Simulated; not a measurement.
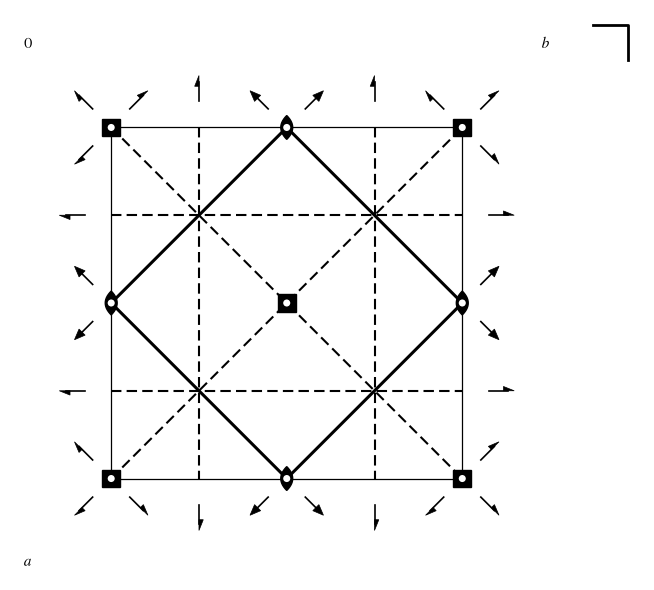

Symmetry elements of a space group, projected down c, computed from the operations of a computed or model structure of composition Zr3Si2.

Graphical symbols as in the International Tables (origin upper left, heights as fractions; handed screw axes are marked by their printed symbols).

> Give the Hermann–Mauguin symbol and number.

P4/mbm (No. 127); primitive tetragonal, point group 4/mmm, 16 general positions a cell.

> List the elements shown.

4 axes along c at (0, 0), (1/2, 1/2); 2 axes along c at (0, 1/2), (1/2, 0); inversion centres at (0, 0), (0, 1/2), (1/2, 0), (1/2, 1/2); in-plane glide planes holding c and [1 1 0] or [−1 1 0]; mirror planes holding c and [1 1 0] or [−1 1 0]; b glide planes normal to a, at x = 1/4, 3/4; a glide planes normal to b, at y = 1/4, 3/4; a mirror plane normal to c at height 0; 2 axes along [1 1 0] at height 0; 2 axes along [−1 1 0] at height 0; 2₁ axes along [1 1 0] at height 0; 2₁ axes along [−1 1 0] at height 0; 2₁ axes along a at height 0; 2₁ axes along b at height 0. Heights repeat every half period; positions are (a, b) fractions, modulo 1.

> Write the general positions (in any order).

x, y, z; −x, −y, −z; −y, x, z; y, −x, −z; −x, −y, z; x, y, −z; y, −x, z; −y, x, −z; x+1/2, −y+1/2, −z; −x+1/2, y+1/2, z; −y+1/2, −x+1/2, −z; y+1/2, x+1/2, z; −x+1/2, y+1/2, −z; x+1/2, −y+1/2, z; y+1/2, x+1/2, −z; −y+1/2, −x+1/2, z

A run of the PBE cell relaxation behind this (10 atoms in its input) took 2.2 min of wall time on 2 threads of Arm Neoverse V1. Command: `dft run input.yaml --threads 2 --pin off --max-ram 5120MiB --backend cpu --events-out ev --progress --plain --runs-dir out`. The host was shared, so the time is rough. The program was a development build.
